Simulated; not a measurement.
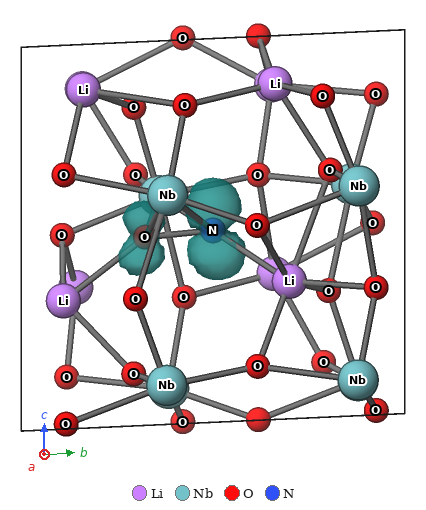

Interstitial N in LiNbO3 (40-site supercell, relaxed). Density of the Kohn–Sham states between +0.55 and +0.66 eV from the Fermi level (set midway between the highest filled and lowest empty level), scaled to one electron: teal surface at 0.08 1/Å³, in the supercell (defect at the centre) seen along the a axis.

Host space group R-3c; k mesh 3×3×3, Gaussian smearing of 0.05 eV; spin-polarised. The whole host distorts in the relaxation (its database cell isn't a minimum at this level), so more than the defect changes. The N atom has relaxed 1.0 Å away from where it was put; distances are from its end position. Periodic copies of the defect are only 7.4 Å apart, so its states may overlap. The defect started at one place with small seeded moments; other sites and spin states weren't tried.

The calculation used DFT PBE, scalar-relativistic, plane waves, PAW.

In a PAW calculation such maps are meaningful between the atoms, not at the nuclei.

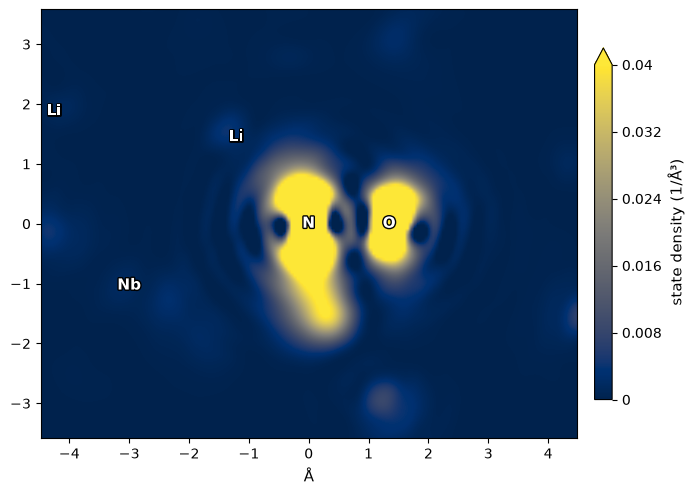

Also shown: a map on a plane through the defect site (centre) and two of its neighbours; periodic copies of the defect may show near the edges.

### Describe this state.

The state is localised: about 90 % of it stands above the even share that like atoms far from the site hold, and about 65 % lies on the two atoms within 1.6 Å of the site, out of 41. The largest shares are on the N atom at the site (45 %), one O atom 1.3 Å from the site (20 %) and one Nb atom 2.0 Å from the site (under 10 %).
Shares are sums over atomic cells sized by the Bader volumes.
Projected on a minimal set of atomic orbitals, a measure other than the cells, its character is N 2p (50 %), O 2p (35 %) and Nb 4d (15 %).
The window holds 1 spin-orbital, empty, all of one spin.
The perfect supercell's gap on this k mesh is 2.7 eV (semilocal functionals narrow gaps, and a coarse mesh can miss the band edges).

Time and hardware: 4 timed runs behind this (inputs of 40 to 41 atoms) needed 7.9 s to 28 min of wall time each, on 4 threads of Arm Neoverse V2. Launch command: `dft run input.yaml --threads 4 --pin off --max-ram 10240MiB --backend cpu --events-out ev --progress --plain --runs-dir out`. The machines were shared, so the times are rough. The program was a development build.
